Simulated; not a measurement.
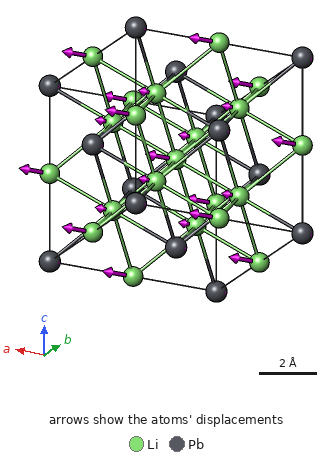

One vibrational mode of a crystal of Li3Pb at the zone centre. Displacements are drawn as purple arrows; their common scale and sign are arbitrary. Style: ball-and-stick. Shown: the conventional cell (4 times the calculation's cell), from a free direction. Lengths and directions refer to the drawn axes.

These are results of an electronic-structure code, DFT PBEsol, scalar-relativistic, plane waves, PAW, not measurements. Settings: plane-wave cutoff 420 eV; k-point mesh 12 × 12 × 12; occupations fermi dirac; smearing width 0.15 eV; no spin polarisation.

The frequencies depend somewhat on the k-mesh and the smearing.

Q: Give the symmetry, activity and frequency of this mode.

A: This is the T₁u mode (triply degenerate; one member of the set is drawn) at 198 cm⁻¹, the lowest optical level, infrared-active by symmetry. The Li (4b) and Li (8c) sublattices move against the Pb sublattice, along a; the kinetic energy is shared as Li 92 %, Pb 8 %. In this calculation the crystal has no gap, so free carriers would screen its infrared response.

Run time: a run of the PBEsol phonon calculation behind this needed 60 s of wall time on one thread of Arm Neoverse V2, with a peak memory of 0.87 GiB. Launch command: `dft run input.yaml --threads 1 --pin off --max-ram 3072MiB --backend cpu --events-out ev --progress --plain --runs-dir out`. The host was shared, and the program was a development build.
